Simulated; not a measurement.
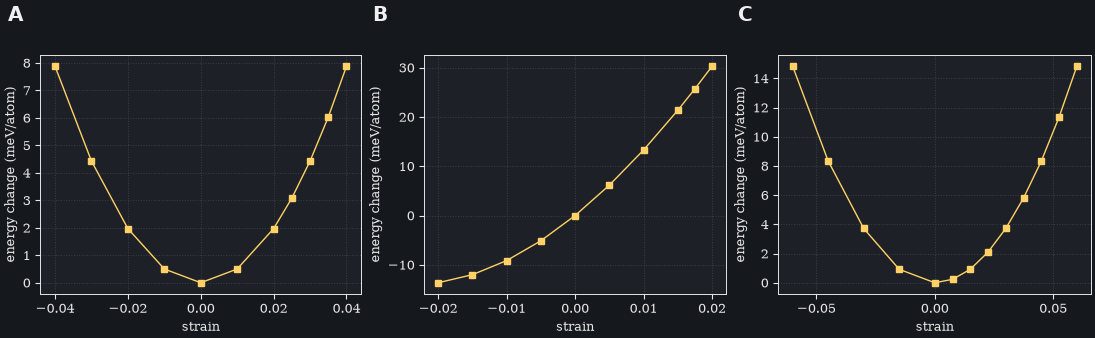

Each panel shows the energy change against strain for one of these solids: Al₂O₃, R3m (No. 160), 8.8 Å³/atom, strain pattern [0, 0, 0, 0, 0, 1]; SiO₂, I-42d (No. 122), 14.7 Å³/atom, strain pattern [0, 0, 0, 0, 0, 1]; SnSe, P4/nmm (No. 129), 50.5 Å³/atom, strain pattern [1, 1, 0, 0, 0, 0].

How it was computed, with an electronic-structure code: homogeneous strain of a crystal along one Voigt pattern with engineering shear, fractional coordinates fixed, by plane-wave density functional theory with PAW datasets, free energies less that of the undisturbed cell, pressure positive in compression; scalar-relativistic. Level: LDA, no spin polarisation.

Match the panels to the solids.

Answer. A is Al₂O₃ (energy change from 0.00 meV/atom to 7.88 meV/atom); B is SnSe (energy change from −13.63 meV/atom to 30.28 meV/atom); C is SiO₂ (energy change from 0.00 meV/atom to 14.83 meV/atom).

For SnSe, limits of the calculation: reference crystal is not relaxed.

Run times: 26 of the runs behind this (LDA single point; inputs of 4 to 6 atoms) took 7.4 s to 2.2 min of wall time each (median 27 s), on 1 to 2 threads of various Intel Xeon processors. The hosts were shared with other jobs. The program was a development build.
